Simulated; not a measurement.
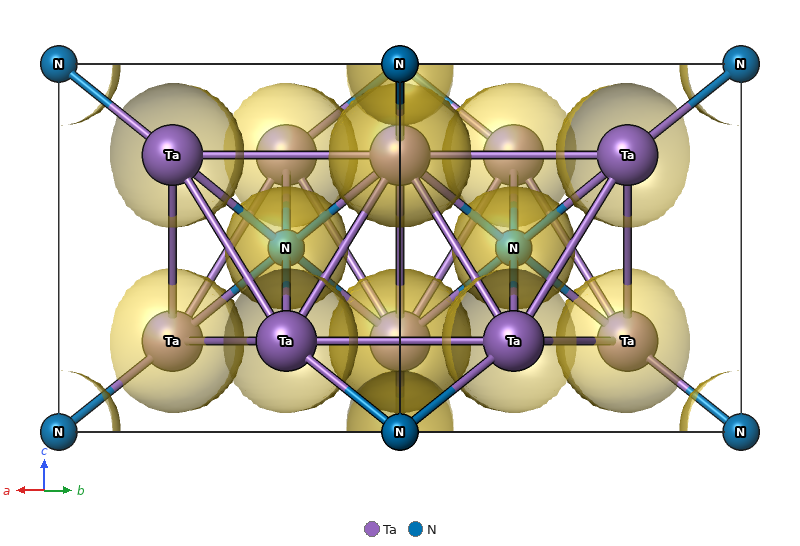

Ta$_{2}$N. Isosurface of the valence charge density (pseudo) at 0.8 e/Å³ (yellow), seen along [110]. Sticks mark near contacts.

Space group P-31m; a cell that goes back to a database of computed crystals (as listed there, or changed since), not necessarily the ambient phase; computed without spin polarisation.

Method: DFT LDA, scalar-relativistic, plane waves, PAW.

The density is the valence pseudo-density of a PAW calculation; it isn't the true density close to the nuclei.

The calculation's input:

```
crystal:
  lattice:
    - [5.2641314564, 0.0, 0.0]
    - [-2.6320657282, 4.5588715701, 0.0]
    - [0.0, 0.0, 4.914582638]
  atoms:
    - { symbol: Ta, position: [0.6670348858, 0.6670348858, 0.7526441534] }
    - { symbol: Ta, position: [0.0, 0.3329651142, 0.7526441534] }
    - { symbol: Ta, position: [0.3329651142, 0.0, 0.7526441534] }
    - { symbol: Ta, position: [0.3329651142, 0.3329651142, 0.2473558466] }
    - { symbol: Ta, position: [0.0, 0.6670348858, 0.2473558466] }
    - { symbol: Ta, position: [0.6670348858, 0.0, 0.2473558466] }
    - { symbol: "N", position: [0.6666666667, 0.3333333333, 0.5] }
    - { symbol: "N", position: [0.3333333333, 0.6666666667, 0.5] }
    - { symbol: "N", position: [0.0, 0.0, 0.0] }
basis:
  ecutwfc: 420
kpoints:
  mp_grid: { grid: [12, 12, 8] }
hamiltonian:
  xc: lda
scf:
  occupations: { method: fermi_dirac, width: 0.15 }
output:
  forces: true
  stress: true
  eigenvalues: true
  write_density: true
  write_potential: true
  elf: true
  volumetric_format: npy
relax:
  adjacent_minimum: "off"
  f_tol: 0.001
  max_steps: 60
  cell: { stress_tol: 0.01 }
```

Command:

```sh
dft run input.yaml --threads 2 --pin off --max-ram 6144MiB --backend cpu --events-out ev --progress --plain --runs-dir out
```

Below, planes, directions and counts refer to the conventional cell (a = 5.23 Å, b = 5.23 Å, c = 4.89 Å, α = 90.00°, β = 90.00°, γ = 120.00°).

The fields are those of the run's last geometry, not of the input's.

How is the density connected at this value?

Answer. At this value the density breaks into separate islands; it holds about 65 % of the electrons treated as valence (semicore included). It bridges none of the near contacts. It is pinched off along the sampled Ta–N (2.12 Å), Ta–Ta (2.98 Å) and Ta–Ta (3.02 Å) contacts. On the grid the lowest density along these lines, outside the cores, is 0.66 e/Å³ (Ta–N, 2.12 Å), 0.26 e/Å³ (Ta–Ta, 2.98 Å) and 0.26 e/Å³ (Ta–Ta, 3.02 Å).

Metal or insulator at this level of theory?

Answer. It has no gap at the Fermi level in this calculation; for some compounds with open d or f shells that is a failure of the functional, or of the magnetic order tried, and not a property.

Time and hardware: a run of the LDA cell relaxation behind this (9 atoms in its input) took 6.2 min on 2 threads of Intel Xeon Platinum 8259CL (Skylake/Cascade Lake), with a peak memory of 0.96 GiB. The host was shared, so the time is rough. The program was a development build.
